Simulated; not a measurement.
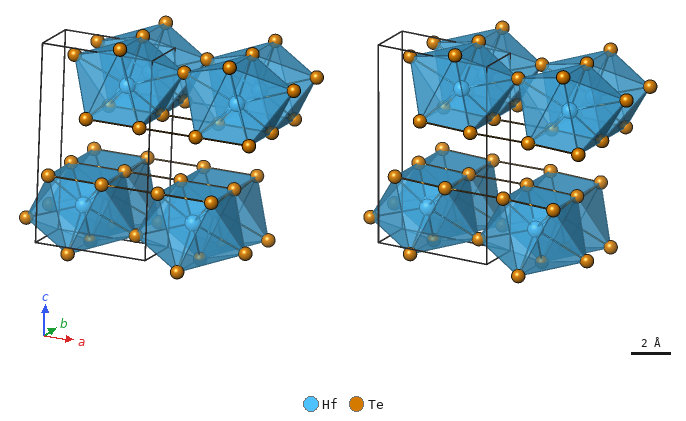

Two geometries of crystalline HfTe₃ (set up in P2_1/m) (coarse preliminary run), drawn at one scale. One is the start of a relaxation, the other its converged end. A polyhedral model of the cell of the calculation, repeated 2 × 2 × 1 with one cell outlined, seen slightly off an axis.

All numbers below come from DFT PBE, scalar-relativistic, plane waves, PAW. Set-up: plane-wave cutoff 420 eV; k-point mesh 4 × 4 × 2; occupations gaussian; smearing width 0.1 eV; no spin polarisation; cell and atoms relaxed; force threshold 0.04 eV/Å; at most 70 steps.

Q: Which geometry has the lower energy?

A: The left one is the relaxed one. The largest moves relative to the cell, 0.33 Å, are those of Te atoms. By element the largest moves are Te 0.33 Å, Hf 0.12 Å. The drawn cell changes as follows: a 5.947 → 5.997 Å (+0.8 %), b 3.985 → 3.851 Å (−3.4 %), c 10.419 → 10.549 Å (+1.2 %), β 97.8° → 93.6°; the volume changes by −0.6 %. Some distances before and after: Te–Te 2.768 → 2.924 Å, Te–Te 3.181 → 3.073 Å, Hf–Te 3.173 → 3.220 Å, Hf–Te 2.933 → 2.978 Å. Among the angles between lasting bonds that change: Hf–Te–Hf 85.6° → 80.6°, Hf–Te–Hf 85.0° → 81.9°, Hf–Te–Te 116.5° → 119.6°. The space group stays P2_1/m (No. 11). Over 7 accepted moves (8 points after the start) the energy falls by 21.4 meV per atom. Largest force component: 0.59 eV/Å at the start, 0.028 eV/Å at the end. The pressure goes from 0.83 to −0.02 GPa. The SCF was repeated once at an unchanged geometry on a basis and grid sized afresh for the cell, which shifted the energy by less than 0.05 meV per atom at most. Cost: 4 min on 1 thread of Arm Neoverse V1, with other jobs on the host, peak memory 0.65 GiB.

Limits of the set-up: the k-point mesh may be coarse for a cell with partly filled bands; without a dispersion correction the spacing of layers or molecules that only dispersion holds together is unreliable.
